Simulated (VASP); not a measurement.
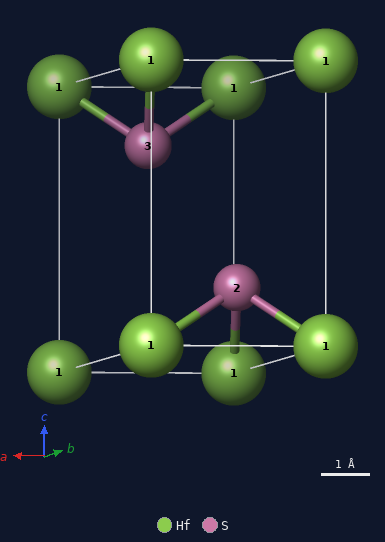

*The structure (ball-and-stick view of the cell of the calculation, seen at an oblique angle; atoms are numbered from 1 in the order of the input).*

Near neighbours in the crystal (not all of them lie inside the picture): Hf has 6 S at 2.54 Å; S has 3 Hf at 2.54 Å.

## Born-charge calculation, with input and output: HfS2 (part 1 of 2)

- system: HfS2 (P-3m1, 3 atoms in the cell)
- method: Kohn-Sham DFT of a periodic cell, LDA, VASP PAW LDA potentials, recommended, no spin polarisation (VASP 6.6.1)

The structure derives from a Materials Project entry.

OSZICAR
```
N       E                     dE             d eps       ncg     rms          rms(c)
DAV:   1     0.923815202255E+02    0.92382E+02   -0.11107E+04  1208   0.130E+03
DAV:   2    -0.209846346912E+02   -0.11337E+03   -0.11078E+03  1571   0.255E+02
DAV:   3    -0.265838315515E+02   -0.55992E+01   -0.55889E+01  1662   0.519E+01
DAV:   4    -0.266520552179E+02   -0.68224E-01   -0.68200E-01  1622   0.660E+00
DAV:   5    -0.266536871305E+02   -0.16319E-02   -0.16317E-02  1719   0.931E-01    0.505E+01
DAV:   6    -0.249446487078E+02    0.17090E+01   -0.58701E+00  1445   0.119E+01    0.376E+01
DAV:   7    -0.248561813822E+02    0.88467E-01   -0.15422E+00  1592   0.783E+00    0.322E+00
DAV:   8    -0.248099734781E+02    0.46208E-01   -0.21177E-01  1494   0.298E+00    0.183E+00
DAV:   9    -0.248063501396E+02    0.36233E-02   -0.32716E-02  1663   0.114E+00    0.836E-01
DAV:  10    -0.248063882375E+02   -0.38098E-04   -0.30411E-03  1641   0.333E-01    0.277E-01
[... 182 further cycles ...]
RMM:   4    -0.124077978670E+00   -0.28181E-03   -0.23549E-04  2077   0.642E-02    0.526E-02
RMM:   5    -0.124029079489E+00    0.48899E-04   -0.21170E-05  1982   0.223E-02    0.143E-02
RMM:   6    -0.124025057720E+00    0.40218E-05   -0.11934E-06  2068   0.647E-03    0.741E-03
RMM:   7    -0.124021115000E+00    0.39427E-05   -0.10214E-07  2171   0.281E-03    0.180E-03
RMM:   8    -0.124025913282E+00   -0.47983E-05   -0.48649E-08  2113   0.921E-04    0.798E-04
RMM:   9    -0.124027770070E+00   -0.18568E-05   -0.94875E-08  2241   0.461E-04    0.186E-04
RMM:  10    -0.124026951179E+00    0.81889E-06    0.23052E-07  2274   0.228E-04    0.145E-04
RMM:  11    -0.124026946481E+00    0.46977E-08   -0.10506E-07  2294   0.131E-04    0.609E-05
RMM:  12    -0.124027033671E+00   -0.87190E-07   -0.22239E-08  2337   0.115E-04    0.554E-05
RMM:  13    -0.124027033273E+00    0.39768E-09    0.25400E-08  2369   0.103E-04    0.112E-05
 Linear response finished
```

Parts of OUTCAR
```
SYSTEM = HfS2
   PREC = Accurate
   ENCUT = 520
   EDIFF = 1E-8
   ISMEAR = -1
   LREAL = .FALSE.
   LASPH = .TRUE.
   NELM = 80
   ISIF = 2
   LEPSILON = .TRUE.
   IBRION = 8

 ion  position               nearest neighbor table
   1  0.000  0.000  0.000-   2 2.54   3 2.54   2 2.54   3 2.54   3 2.54   2 2.54
   2  0.333  0.667  0.236-   1 2.54   1 2.54   1 2.54
   3  0.667  0.333  0.764-   1 2.54   1 2.54   1 2.54

  LATTYP: Found a hexagonal cell.
 ALAT       =     3.6396641800
 C/A-ratio  =     1.6637695596

  Lattice vectors:

 A1 = (   3.6396641800,   0.0000000000,   0.0000000000)
 A2 = (  -1.8198320900,   3.1520416411,   0.0000000000)
 A3 = (   0.0000000000,   0.0000000000,   6.0555624700)

Analysis of symmetry for initial positions (statically):
=====================================================================
 Subroutine PRICEL returns:
 Original cell was already a primitive cell.

 Routine SETGRP: Setting up the symmetry group for a
 hexagonal supercell.

 Subroutine GETGRP returns: Found 12 space group operations
 (whereof 12 operations were pure point group operations)
 out of a pool of 24 trial point group operations.

The static configuration has the point symmetry D_3d.

Analysis of symmetry for dynamics (positions and initial velocities):
=====================================================================
 Subroutine PRICEL returns:
 Original cell was already a primitive cell.

 Routine SETGRP: Setting up the symmetry group for a
 hexagonal supercell.

 Subroutine GETGRP returns: Found 12 space group operations
 (whereof 12 operations were pure point group operations)
 out of a pool of 24 trial point group operations.

The dynamic configuration has the point symmetry D_3d.

 Subroutine INISYM returns: Found 12 space group operations
 (whereof 12 operations are pure point group operations),
 and found     1 'primitive' translations

----------------------------------------------------------------------------------------

                                     Primitive cell

  volume of cell :      69.4717

  direct lattice vectors                    reciprocal lattice vectors
     3.639664180  0.000000000  0.000000000     0.274750623  0.158627346  0.000000000
    -1.819832090  3.152041641  0.000000000     0.000000000  0.317254692  0.000000000
     0.000000000  0.000000000  6.055562470     0.000000000  0.000000000  0.165137426

  length of vectors
     3.639664180  3.639664180  6.055562470     0.317254692  0.317254692  0.165137426

  position of ions in fractional coordinates (direct lattice)
     0.000000000  0.000000000  0.000000000
     0.333333333  0.666666667  0.236047950
     0.666666667  0.333333333  0.763952050

  ion indices of the primitive-cell ions
   primitive index   ion index
                 1           1
                 2           2
                 3           3

----------------------------------------------------------------------------------------

 KPOINTS: regular mesh

Automatic generation of k-mesh.
 Grid dimensions read from file:
 generate k-points for:    8    8    5

 Generating k-lattice:

  Cartesian coordinates                     Fractional coordinates (reciprocal lattice)
     0.034343828  0.019828418  0.000000000     0.125000000  0.000000000  0.000000000
     0.000000000  0.039656836  0.000000000     0.000000000  0.125000000  0.000000000
     0.000000000  0.000000000  0.033027485     0.000000000  0.000000000  0.200000000

  Length of vectors
     0.039656836  0.039656836  0.033027485

  Shift w.r.t. Gamma in fractional coordinates (k-lattice)
     0.000000000  0.000000000  0.000000000

 Subroutine IBZKPT returns following result:
 ===========================================

 Found     40 irreducible k-points:

 Following reciprocal coordinates:
            Coordinates               Weight
  0.000000  0.000000  0.000000      1.000000
  0.125000 -0.000000  0.000000      6.000000
  0.250000 -0.000000  0.000000      6.000000
  0.375000 -0.000000  0.000000      6.000000
  0.500000 -0.000000  0.000000      3.000000
  0.125000  0.125000  0.000000      6.000000
  0.250000  0.125000  0.000000     12.000000
  0.375000  0.125000  0.000000     12.000000
  0.250000  0.250000  0.000000      6.000000
  0.375000  0.250000  0.000000      6.000000
  0.000000  0.000000  0.200000      2.000000
  0.125000 -0.000000  0.200000      6.000000
  0.000000  0.125000  0.200000      6.000000
  0.250000 -0.000000  0.200000      6.000000
  0.000000  0.250000  0.200000      6.000000
  0.375000 -0.000000  0.200000      6.000000
  0.000000  0.375000  0.200000      6.000000
  0.500000 -0.000000  0.200000      6.000000
  0.125000  0.125000  0.200000     12.000000
  0.250000  0.125000  0.200000     12.000000
 -0.125000  0.375000  0.200000     12.000000
  0.375000  0.125000  0.200000     12.000000
 -0.125000  0.500000  0.200000     12.000000
  0.250000  0.250000  0.200000     12.000000
 [... further k-points ...]
   k-points           NKPTS =     40   k-points in BZ     NKDIM =     40   number of bands    NBANDS=     15
   number of dos      NEDOS =    301   number of ions     NIONS =      3
   total plane-waves  NPLWV =  37632
   dimension x,y,z NGX =    28 NGY =   28 NGZ =   48
   dimension x,y,z NGXF=    56 NGYF=   56 NGZF=   96
   ions per type =               1   2
   NGX,Y,Z   is equivalent  to a cutoff of  12.79, 12.79, 13.18 a.u.
   NGXF,Y,Z  is equivalent  to a cutoff of  25.58, 25.58, 26.36 a.u.
 SYSTEM =  HfS2
   PREC   = accura    normal or accurate (medium, high low for compatibility)
   ISTART =      0    job   : 0-new  1-cont  2-samecut
   ICHARG =      2    charge: 1-file 2-atom 10-const
   ISPIN  =      1    spin polarized calculation?
   LNONCOLLINEAR =      F non collinear calculations
   LSORBIT =      F    spin-orbit coupling
   LASPH  =      T    aspherical Exc in radial PAW
   ENCUT  =  520.0 eV  38.22 Ry    6.18 a.u.   6.77  6.77 11.26*2*pi/ulx,y,z
   NELM   =     80;   NELMIN=  2; NELMDL= -5     # of ELM steps
   EDIFF  = 0.1E-07   stopping-criterion for ELM
   LREAL  =      F    real-space projection
   EDIFFG = 0.1E-06   stopping-criterion for IOM
   NSW    =      1    number of steps for IOM
   IBRION =      8    ionic relax: 0-MD 1-quasi-New 2-CG
   NFREE  =      0    steps in history (QN), initial steepest desc. (CG)
   ISIF   =      2    stress and relaxation
   ISYM   =      2    0-nonsym 1-usesym 2-fastsym
   POTIM  = 0.5000    time-step for ionic-motion
   TEBEG  =    0.0;   TEEND  =   0.0 temperature during run
   PSTRESS=    0.0 pullay stress
   NELECT =      22.0000    total number of electrons
   NUPDOWN=      -1.0000    fix difference up-down
   EMIN   =  10.00;   EMAX   =-10.00  energy-range for DOS
   EFERMI =   0.00;   METHOD = LEGACY
   ISMEAR =    -1;   SIGMA  =   0.05  broadening in eV -4-tet -1-fermi 0-gaus
   EFERMI_NEDOS =   21; number of points for ismear=-14 and -15
   IALGO  =     38    algorithm
   IMIX   =      4    mixing-type and parameters
     AMIX     =   0.40;   BMIX     =  1.00
     AMIX_MAG =   1.60;   BMIX_MAG =  1.00
  volume/ion in A,a.u.               =      23.16       156.27
  Fermi-wavevector in a.u.,A,eV,Ry     =   1.115869  2.108686 16.941474  1.245163
  Thomas-Fermi vector in A             =   2.252478
   LORBIT       =      0    0 simple, 1 ext, 2 COOP (PROOUT), +10 PAW based schemes
   GGA     = CA    functional components
   LHFCALC =     F    Hartree Fock is set to
   AEXX    =    0.0000 exact exchange contribution
   IVDW    =     0    specifies the selected vdW correction
   LEPSILON=     T    determine dielectric tensor
   LRPA    =     F    only Hartree local field effects (RPA)
 non-spin polarized calculation
  energy-cutoff  :      520.00
  volume of cell :       69.47
 maximum number of plane-waves:      1894
 NGX is ok and might be reduce to    28
   NGX = 13   NGY = 13   NGZ = 23

--------------------------------------- Ionic step        1  -------------------------------------------

 number of electron      21.9999999 magnetization

 E-fermi :   3.2696     XC(G=0):  -9.7749     alpha+bet : -9.7369

 val. band max:        2.7395055823   @ k =   0.1250  -0.0000   0.0000
 cond. band min:       3.7993852282   @ k =   0.5000  -0.0000   0.4000
 fundamental gap:      1.0598796459
 Fermi energy:         3.2696095836

 k-point     1 :       0.0000    0.0000    0.0000
  band No.  band energies     occupation
      1     -27.8122      2.00000
      2     -27.7036      2.00000
      3     -27.7036      2.00000
      4     -10.2029      2.00000
      5      -8.5211      2.00000
      6      -1.8703      2.00000
      7      -0.0305      2.00000
      8      -0.0305      2.00000
      9       2.6716      1.99999
     10       2.7129      1.99997
     11       2.7129      1.99997
     12       4.6093      0.00000
     13       4.6093      0.00000
     14       5.2743      0.00000
     15       7.9786      0.00000

 k-point     2 :       0.1250   -0.0000    0.0000
  band No.  band energies     occupation
      1     -27.8067      2.00000
      2     -27.7326      2.00000
      3     -27.7101      2.00000
      4     -10.0215      2.00000
      5      -8.5500      2.00000
      6      -1.6518      2.00000
      7      -0.2410      2.00000
      8       0.0669      2.00000
      9       1.6603      2.00000
     10       2.2962      2.00000
     11       2.7395      1.99995
     12       4.6152      0.00000
     13       5.1156      0.00000
     14       5.5564      0.00000
     15       7.7169      0.00000

 k-point     3 :       0.2500   -0.0000    0.0000
  band No.  band energies     occupation
      1     -27.8029      2.00000
      2     -27.7922      2.00000
      3     -27.7258      2.00000
      4      -9.5532      2.00000
      5      -8.6137      2.00000
      6      -1.1437      2.00000
      7      -0.4909      2.00000
      8       0.1098      2.00000
      9       0.2540      2.00000
     10       1.7458      2.00000
     11       2.3577      2.00000
     12       4.2979      0.00000
     13       5.8586      0.00000
     14       6.1244      0.00000
     15       8.0866      0.00000

 k-point     4 :       0.3750   -0.0000    0.0000
  band No.  band energies     occupation
      1     -27.8701      2.00000
      2     -27.7796      2.00000
      3     -27.7414      2.00000
      4      -9.0722      2.00000
      5      -8.6133      2.00000
      6      -1.6203      2.00000
      7      -0.3089      2.00000
      8      -0.0527      2.00000
      9       0.3110      2.00000
     10       1.4894      2.00000
     11       1.5270      2.00000
     12       4.0258      0.00000
     13       6.3867      0.00000
     14       6.6311      0.00000
     15       8.6487      0.00000

 k-point     5 :       0.5000   -0.0000    0.0000
  band No.  band energies     occupation
      1     -27.8980      2.00000
      2     -27.7740      2.00000
      3     -27.7479      2.00000
      4      -8.9440      2.00000
      5      -8.5067      2.00000
      6      -2.0943      2.00000
      7      -0.1043      2.00000
      8       0.2841      2.00000
      9       0.3064      2.00000
     10       0.9641      2.00000
     11       1.5139      2.00000
     12       3.9314      0.00000
     13       6.6271      0.00000
     14       6.6407      0.00000
     15       8.9256      0.00000

 [... the levels of 18 k-points are left out ...]

 k-point    24 :       0.2500    0.2500    0.2000
  band No.  band energies     occupation
      1     -27.8607      2.00000
      2     -27.7866      2.00000
      3     -27.7735      2.00000
      4      -8.7805      2.00000
      5      -8.6841      2.00000
      6      -1.3387      2.00000
      7      -0.7822      2.00000
      8      -0.0716      2.00000
      9       0.4336      2.00000
     10       0.6599      2.00000
     11       1.4997      2.00000
     12       5.1477      0.00000
     13       5.7929      0.00000
     14       6.5995      0.00000
     15       7.9341      0.00000

 [... further k-points ...]

  FORCE on cell =-STRESS in cart. coord.  units (eV):
  Direction    XX          YY          ZZ          XY          YZ          ZX
  --------------------------------------------------------------------------------------
  -------------------------------------------------------------------------------------
  Total       -2.0863464     -2.0863464     -1.3275552      0.0000000      0.0000000      0.0000000
  in kB      -48.1159707    -48.1159707    -30.6164917      0.0000000      0.0000000      0.0000000
  external PRESSURE =     -42.2828111 kB  Pullay stress =       0.0000000 kB

 VOLUME and BASIS-vectors are now :
```

The command was `mpirun -np 1 vasp_std > vasp.out`.
